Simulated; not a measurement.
## LiPb (space group Pm-3m, No. 221): the states at the Fermi level

The calculation's input:

```yaml
crystal:
  lattice:
    - [3.522, 0.0, 0.0]
    - [0.0, 3.522, 0.0]
    - [0.0, 0.0, 3.522]
  atoms:
    - { symbol: Li, position: [0.5, 0.5, 0.5] }
    - { symbol: Pb, position: [0.0, 0.0, 0.0] }
basis:
  ecutwfc: 420
kpoints:
  mp_grid: { grid: [12, 12, 12] }
hamiltonian:
  xc: pbe
scf:
  occupations: { method: gaussian, width: 0.05 }
output:
  forces: true
  eigenvalues: true
  eigenstates:
    nscf_kmesh: { grid: [34, 34, 34] }
    top_band: c6
    de_dk: true
    localisation: true
  stress: true
checkpoint:
  write: ck
  compress: false
  write_wavefunctions: false
  write_every: 100000
```

Launched as:

```sh
dft run input.yaml --threads 1 --pin off --max-ram 3072MiB --backend cpu --events-out ev --progress --plain --runs-dir out
```

All numbers here come from DFT PBE, scalar-relativistic, plane waves, PAW; levels and slopes on a dense k mesh at the converged density. No spin polarisation. k mesh for the levels: 34×34×34. Unrelaxed database geometry.

### 1. The sheets

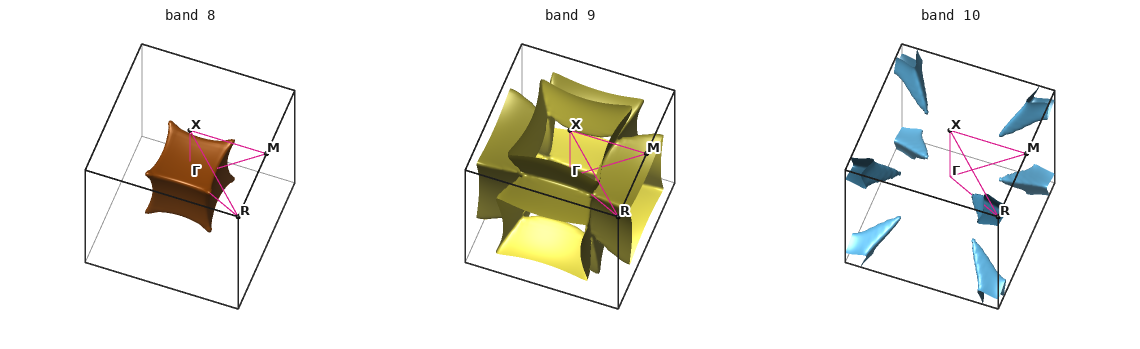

Computed Fermi surface of this crystal. Each panel holds one band. The brighter face of a sheet looks towards empty states.

**Summarise the topology of this Fermi surface.**

Three bands cross the Fermi level; this is a three-dimensional metal.

Band 8: one hole pocket centred at Γ (4.7 % of the zone).
Band 9: an open network that joins neighbouring zones in all directions (the band is filled at R and M and empty at Γ and X).
Band 10: one electron pocket centred at R (2.9 % of the zone).
A pocket cut by a face of the zone is counted once with the part on the opposite face.

**How large are the density of states and the plasma frequency?**

The density of states at the Fermi level is 0.68 states/eV per primitive cell. The intraband plasma frequency is 8.8 eV in all directions.

### 2. Cuts and bands

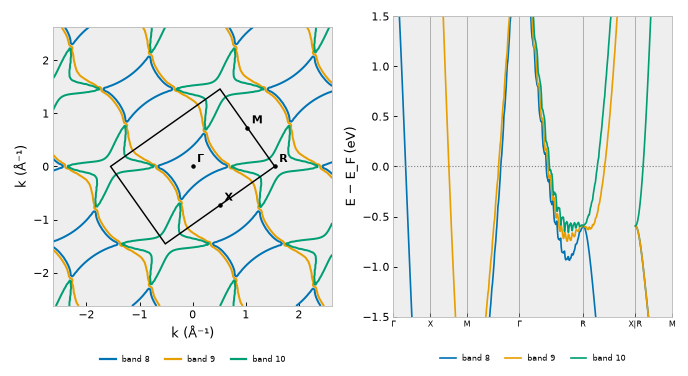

This crystal: cut through the Fermi surface in the plane through Γ, R and M, and the bands that cross the Fermi level.

**Give each band's level at the labelled points, in eV from the Fermi level.**

| band | Γ | R | M | X |
| --- | --- | --- | --- | --- |
| band 8 | above | −0.59 | below | below |
| band 9 | above | −0.59 | below | above |
| band 10 | above | −0.59 | above | above |

Negative values are filled states; "above" and "below" lie outside the plotted window.

### 3. Speeds

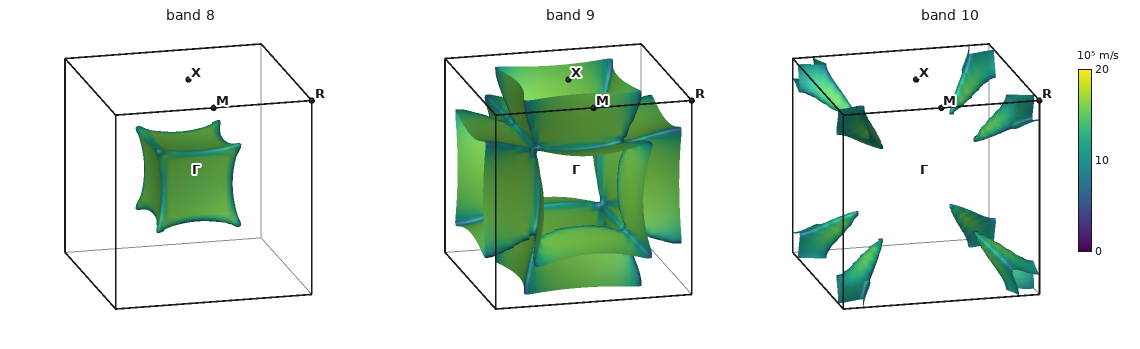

Fermi surface of this crystal, coloured by the Fermi speed.

**Give the range and mean of the Fermi speed for each band.**

Band 8: 13 to 16 × 10⁵ m/s over most of the sheet, 15 × 10⁵ m/s on average over states. Band 9: 9.1 to 16 × 10⁵ m/s over most of the sheet, 14 × 10⁵ m/s on average over states. Band 10: 8.8 to 16 × 10⁵ m/s over most of the sheet, 12 × 10⁵ m/s on average over states.

**Which of these bands adds most to the density of states at the Fermi level?**

Band 9, with 0.45 of 0.68 states/eV per cell.

### 4. Weight on the atoms

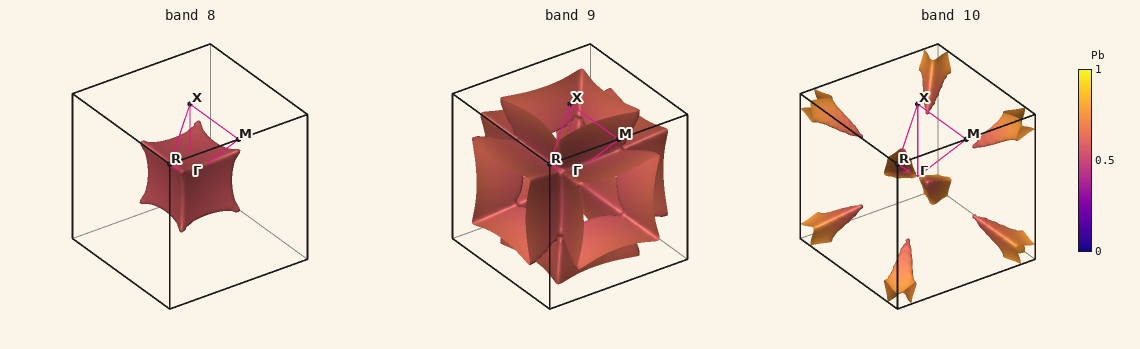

Fermi surface of this crystal, coloured by the weight of the states on Pb (Voronoi cells).

**On which elements do the states at the Fermi level lie?**

Band 8: Pb (58 %) and Li (42 %). Band 9: Pb (61 %) and Li (39 %). Band 10: Pb (71 %) and Li (29 %).

### 5. Nesting

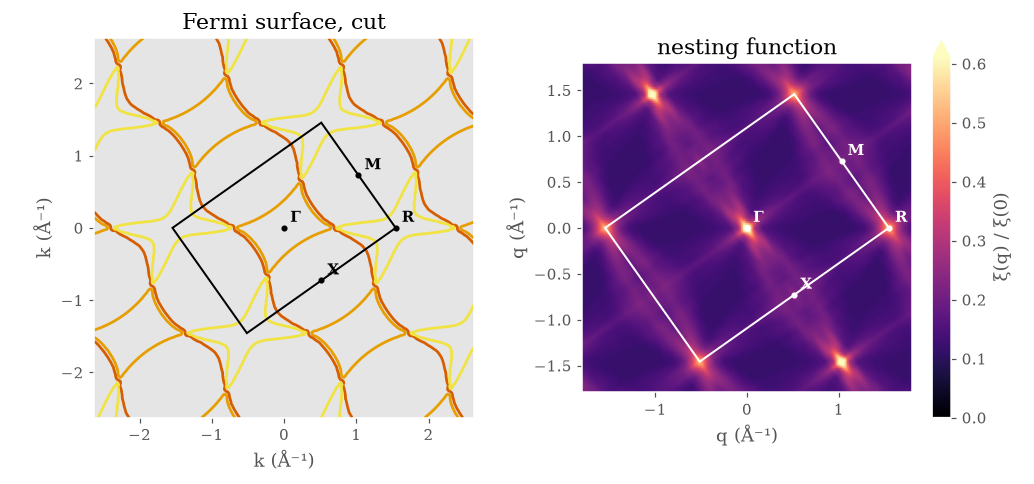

This crystal: a cut of the Fermi surface and the nesting function ξ(q) = Σ δ(ε_k) δ(ε_k+q) over all sheets (each δ a Gaussian as wide as the level changes between mesh points, at least 0.03 eV; heights depend on it), both in the plane through Γ, R and M.

**Where does the nesting function have its highest maximum apart from q = 0?**

The highest maximum lies at R, at q = (−0.50, −0.50, −0.50) in units of the primitive reciprocal vectors. It reaches 0.56 of the value at q = 0, against a mean of 0.17. A peak of ξ alone doesn't prove an instability there.

Spin-orbit coupling is left out; with Pb it can split, shift or remove sheets. Necks and pockets thinner than about two mesh steps aren't resolved, so separate pockets may in truth be joined.

Cost: 32 s on 1 thread of Arm Neoverse V1, with other jobs on the host, peak memory 0.59 GiB.
